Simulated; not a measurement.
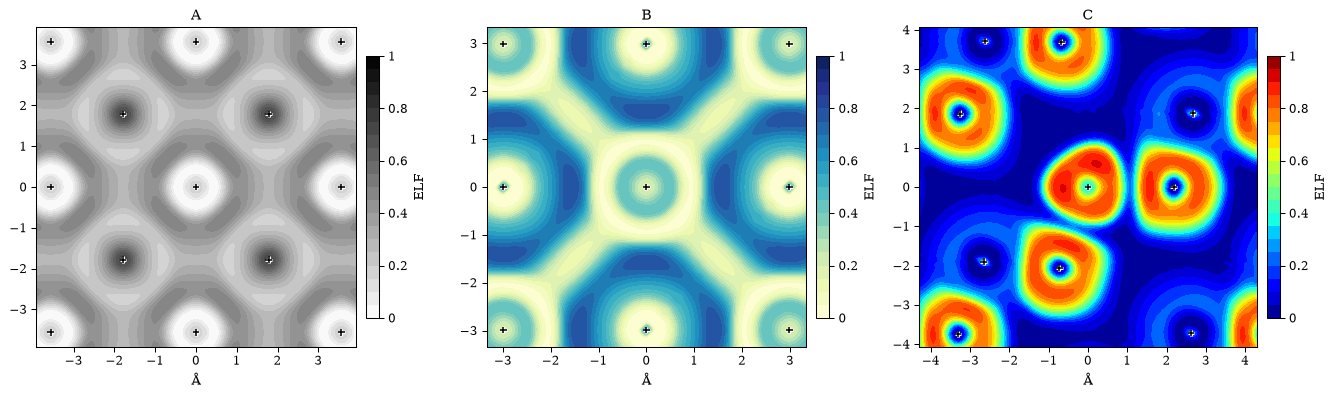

The ELF of 3 systems, each on a plane through atoms (crosses mark nuclei in the plane).

These are results of DFT PBE, scalar-relativistic, plane waves, PAW, not measurements.

System 1: YGa15N16 (cell with a defect), the (011̄) plane of the calculation cell. 

System 2: MgTe, the (001) plane of the conventional cell. Space group Fm-3m; a cell that goes back to a database of computed crystals (as listed there, or changed since), not necessarily the ambient phase.

```
Mg Te
1.0
     5.97524    0.00000    0.00000
     0.00000    5.97524    0.00000
     0.00000    0.00000    5.97524
Mg Te
4 4
Cartesian
  0.0000 0.0000 0.0000
  2.9876 2.9876 0.0000
  2.9876 0.0000 2.9876
  0.0000 2.9876 2.9876
  2.9876 0.0000 0.0000
  0.0000 2.9876 0.0000
  0.0000 0.0000 2.9876
  2.9876 2.9876 2.9876
```

System 3: AlNi3 (interface cell), the (001) plane of the calculation cell. Computed without spin polarisation.

```xyz
16
Lattice="3.5667 0.0000 0.0000 0.0000 3.5667 0.0000 0.0000 0.0000 14.1481" Properties=species:S:1:pos:R:3 pbc="T T T"
Al    0.0000    0.0000    0.0208
Ni    0.0000    1.7833    1.7685
Ni    1.7833    0.0000    1.7685
Ni    1.7833    1.7833   14.1285
Al    0.0000    0.0000    3.5162
Ni    0.0000    1.7833    5.3055
Ni    1.7833    0.0000    5.3055
Ni    1.7833    1.7833    3.5565
Ni    0.0000    0.0000    7.0545
Ni    0.0000    1.7833    8.8425
Ni    1.7833    0.0000    8.8425
Al    1.7833    1.7833    7.0948
Ni    0.0000    0.0000   10.6306
Ni    0.0000    1.7833   12.3796
Ni    1.7833    0.0000   12.3796
Al    1.7833    1.7833   10.5903
```

**Match each panel to its system.**

Panel A is system 3, AlNi3: the plane holds Al and Ni. Al–Ni (2.52 Å): the ELF is about 0.40 at the midpoint. Panel B is system 2, MgTe: the plane holds Mg and Te. Mg–Te (2.99 Å): the ELF peaks at about 0.80 in the valence shell of Te, 1.4 Å from its nucleus, and is about 0.80 at the midpoint. Panel C is system 1, YGa15N16: the plane holds Y, Ga and N. Ga–N (1.94 Å): the ELF peaks at about 0.85 in the valence shell of N, 0.7 Å from its nucleus, and is about 0.45 at the midpoint.

Wall time of the runs: PBE relaxation (32 atoms), 20 s on 4 threads; PBE single point (2 runs, 2 to 16 atoms), 1.8 to 96 s each on 2 to 4 threads. They ran on Arm Neoverse V1. Launch command of the longest: `dft run input.yaml --threads 4 --pin off --max-ram 12288MiB --backend cpu --events-out ev --progress --plain --runs-dir out`. This isn't a like-for-like benchmark. The hosts were shared, so the times are rough. The program was a development build.
